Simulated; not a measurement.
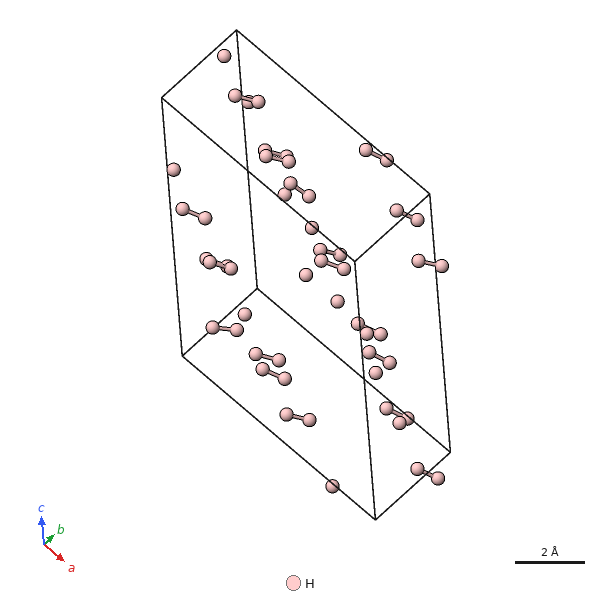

The image is a ball-and-stick drawing of a crystal, viewed slightly off an axis. Lines trace the edges of the supercell. The host is H, in a cell of 32 sites, and the cell is neutral.

How does this supercell depart from the perfect host?

Answer. An interstitial hydrogen atom. It has no bonds drawn to it.

Theory: DFT PBE, scalar-relativistic, plane waves, PAW. Numerical settings: plane waves up to 420 eV, 2×2×2 k-points, Gaussian smearing of 0.01 eV, collinear spins.

Is the defect magnetic?

Answer. Yes, a net moment of 1.0 μB per cell in this solution.

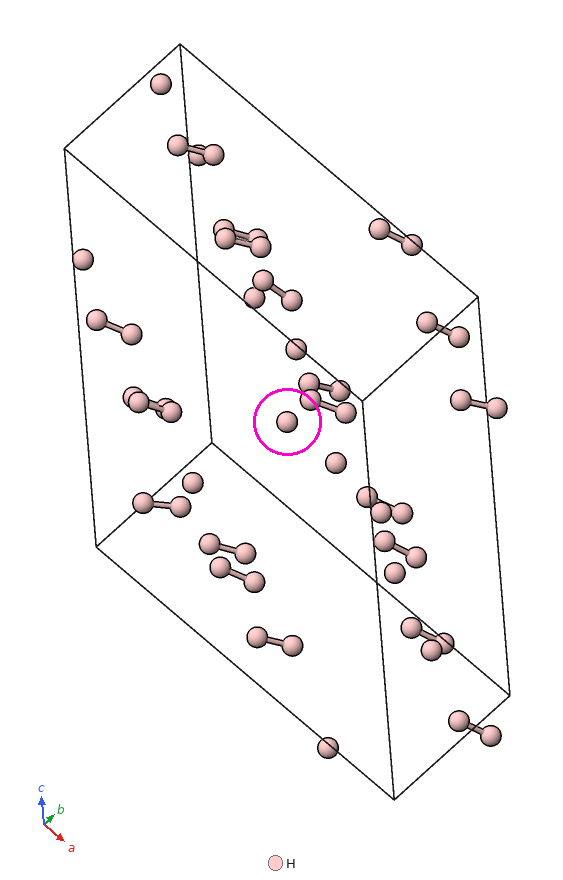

The same cell with a ring at the defect's site.

The atoms were relaxed in the host's cell with DFT PBE, scalar-relativistic, plane waves, PAW.

Time and hardware: the PBE relaxation behind this (33 atoms in its input) took 42 s of wall time on 4 threads of Arm Neoverse V2, with a peak memory of 0.83 GiB. The machine was shared, and the program was a development build.
